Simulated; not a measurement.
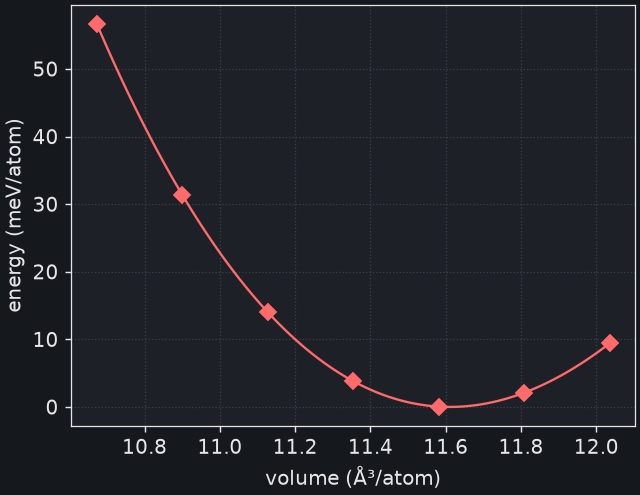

The plot gives the computed energy against volume for TiO₂, space group I4_1/amd (No. 141).

Structure:
```yaml
crystal:
  lattice:
    - [-1.89210, 1.89210, 4.75730]
    - [1.89210, -1.89210, 4.75730]
    - [1.89210, 1.89210, -4.75730]
  atoms:
    - { symbol: Ti, position: [0.75000, 0.25000, 0.50000] }
    - { symbol: Ti, position: [0.00000, 0.00000, 0.00000] }
    - { symbol: O, position: [0.79190, 0.79190, 0.00000] }
    - { symbol: O, position: [0.54190, 0.04190, 0.50000] }
    - { symbol: O, position: [0.95810, 0.45810, 0.50000] }
    - { symbol: O, position: [0.20810, 0.20810, 0.00000] }
```

How it was computed, with an electronic-structure code: plane-wave DFT, no spin polarisation; energies at scaled volumes of the given cell, shape and fractions fixed, counted from the fit's minimum, third-order Birch-Murnaghan fit. Level: PBE.

```tsv
setting	value
k mesh	10×10×10
occupations	Fermi–Dirac
smearing width	0.05 eV
potentials	PseudoDojo stringent
wave cutoff	1252 eV
density cutoff	5007 eV
```

From this curve and the settings, what does the calculation give for the pressure at the same points?

The pressure falls from 20.84 GPa at volume 10.67 Å³/atom to −6.88 GPa at 12.04 Å³/atom, and changes sign near 11.61 Å³/atom.

```json
{"volume (Å³/atom)": "10.67", "pressure (GPa)": "20.84"}
{"volume (Å³/atom)": "10.90", "pressure (GPa)": "14.95"}
{"volume (Å³/atom)": "11.13", "pressure (GPa)": "9.64"}
{"volume (Å³/atom)": "11.35", "pressure (GPa)": "4.85"}
{"volume (Å³/atom)": "11.58", "pressure (GPa)": "0.53"}
{"volume (Å³/atom)": "11.81", "pressure (GPa)": "-3.36"}
{"volume (Å³/atom)": "12.04", "pressure (GPa)": "-6.88"}
```

Limits of the calculation: the atomic fractions, and in a volume scan the shape, are frozen while scaling, which makes layered, chain and framework solids too stiff.

Run time: the PBE equation of state behind this (6 atoms in its input) took 2.7 min of wall time on 2 threads of Intel Xeon 6975P-C (Granite Rapids). The host was shared, and the program was a development build.
